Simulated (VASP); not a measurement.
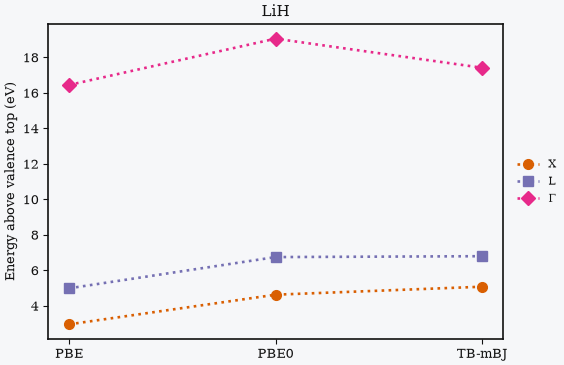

Lowest conduction level at each named k point, counted from the valence-band top at X, by several methods on one cell of rocksalt LiH, space group Fm-3m, 2 atoms in the primitive cell; cubic a = 3.972 Å. All runs are without spin-orbit coupling and carry no moments.

| method | program | X (eV) | L (eV) | Γ (eV) |
| --- | --- | --- | --- | --- |
| PBE | VASP | 2.96 | 4.99 | 16.45 |
| PBE0 | VASP | 4.63 | 6.75 | 19.06 |
| TB-mBJ | VASP | 5.08 | 6.80 | 17.42 |

**One method is left out: HSE06. Predict its row. It was run as: HSE06, VASP PAW PBE potentials, release 64 (Li_sv, H), 10×10×10 k mesh, 520 eV cutoff, Gaussian smearing of 0.03 eV (VASP).**

HSE06 screens off the long-range part of PBE0's exact exchange, so it lies between PBE and PBE0, here 0.66 eV under PBE0 at X. HSE06 gives 3.97 eV at X, 6.06 eV at L and 18.35 eV at Γ, which is +1.01 eV from PBE at X.

**Does HSE06 shift these levels rigidly from PBE?**

The shifts are +1.01 eV at X, +1.07 eV at L and +1.90 eV at Γ: a spread of 0.89 eV on a mean of 1.32 eV, so one shift doesn't describe them.

**How do the methods rank at X?**

From low to high: PBE 2.96, HSE06 3.97, PBE0 4.63, TB-mBJ 5.08 eV.

Settings. PBE: VASP PAW PBE potentials, release 64 (Li_sv, H), 12×12×12 k mesh, 520 eV cutoff, Gaussian smearing of 0.03 eV (VASP). PBE0: VASP PAW PBE potentials, release 64 (Li_sv, H), 10×10×10 k mesh, 520 eV cutoff, Gaussian smearing of 0.03 eV (VASP 6.6.1). TB-mBJ: VASP PAW PBE potentials, release 64 (Li_sv, H), 12×12×12 k mesh, 520 eV cutoff, Gaussian smearing of 0.03 eV (VASP).

These are four of the 8 methods that were run on this cell. The cell was derived from a database entry in an earlier step, so it needn't be the measured one. HSE06, PBE0 and TB-mBJ: the PAW data sets were made with another functional. LDA, GGA and most meta-GGA functionals understate gaps. TB-mBJ: this is a model potential built to give gaps, with no total energy.

Wall times with 2 atoms in the input: PBE band structure, 8.8 s on one MPI rank; TB-mBJ band structure, 29 s on one MPI rank; PBE0 band structure, 2.1 min on 8 MPI ranks; HSE06 band structure, 2.6 min on 8 MPI ranks. They ran on Intel Xeon Platinum 8488C (Sapphire Rapids). Launch command of the longest: `mpirun -np 8 vasp_std > vasp.out`. The times give a sense of scale, and aren't a controlled comparison. The hosts were shared, so the times are rough.
